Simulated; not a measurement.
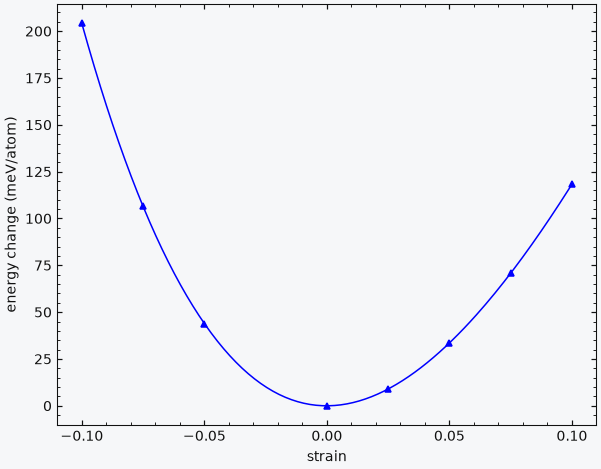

The picture above shows the energy change against strain.

Calculation: homogeneous strain of a crystal along one Voigt pattern with engineering shear, fractional coordinates fixed, by plane-wave density functional theory with PAW datasets, free energies less that of the undisturbed cell, pressure positive in compression; scalar-relativistic. Level: PBEsol, no spin polarisation.

Question: For which of these solids was it computed?
A. Ag, P6_3/mmc (No. 194), 17.8 Å³/atom, strain pattern [1, -1, 0, 0, 0, 0]
B. TiAl₂, Cmmm (No. 65), 15.6 Å³/atom, strain pattern [0, 0, 1, 0, 0, 0]
C. WSe₂, P-6m2 (No. 187), 51.4 Å³/atom, strain pattern [1, 0, 0, 0, 0, 0]

Answer: C, WSe₂: energy change from 0 meV/atom to 204 meV/atom. The others give: TiAl₂, energy change from 0.00 meV/atom to 37.58 meV/atom; Ag, energy change from 0.00 meV/atom to 10.29 meV/atom.

For Ag, limits of the calculation: reference crystal is not relaxed.

Timing: 23 of the runs behind this (PBEsol single point; inputs of 2 to 6 atoms) needed 3.4 s to 1.7 min of wall time each (median 38 s), on 1 to 2 threads of various Arm Neoverse and Intel Xeon processors. The hosts were shared with other jobs. The program was a development build.
